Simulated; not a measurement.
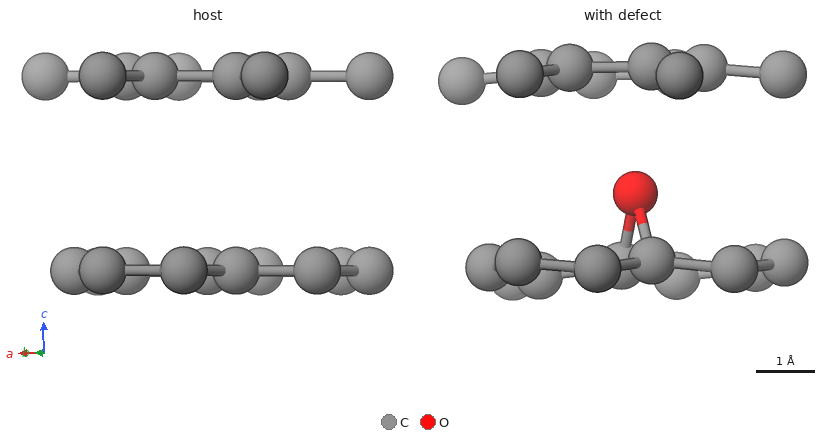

Left: perfect C. Right: the same region with one point defect, after relaxing the atoms in a supercell of 18 sites. Style: ball-and-stick. Shown: the atoms within 3.9 Å of one point, in a slice 5.0 Å thick across the line of sight, from a free direction.

Level of theory: DFT PBE+D3(BJ), scalar-relativistic, plane waves, PAW. (plane-wave cutoff 420 eV; k-point mesh 4 × 4 × 4; occupations gaussian; smearing width 0.01 eV; mesh shifted by (0.5, 0.5, 0.5); no spin polarisation) The cell is small and the k-mesh coarse, so the numbers are rough. The axes drawn are those of the host's conventional cell.

> Which defect is it?

An extra oxygen atom is put between the host's atoms (an interstitial).

The charge state of the cell is 0.

> What does the relaxation do around it?

The O atom starts at a place that has, in the undisturbed host, about 7 C at 1.90 to 2.21 Å around it and ends with 2 C at 1.43 Å. Of the host's atoms, a carbon atom moves furthest from its site, by 0.15 Å. The O atom itself moves about 0.83 Å from where it was put, the exact value depending on how a shift of the host is counted. Relaxing the atoms from the host's sites lowers the energy by 3.16 eV. At a tolerance of 0.02 Å the relaxed supercell has space group Cm.

Wall-clock times, where recorded: PBE+D3(BJ) single point (18 atoms), 6 s on 4 threads of Intel Xeon Platinum 8259CL (Skylake/Cascade Lake); PBE+D3(BJ) relaxation (19 atoms), 2 min on 4 threads of AMD EPYC 7R43 (Zen 3). This isn't a like-for-like benchmark. The machines were shared with other jobs. The program was a development build.
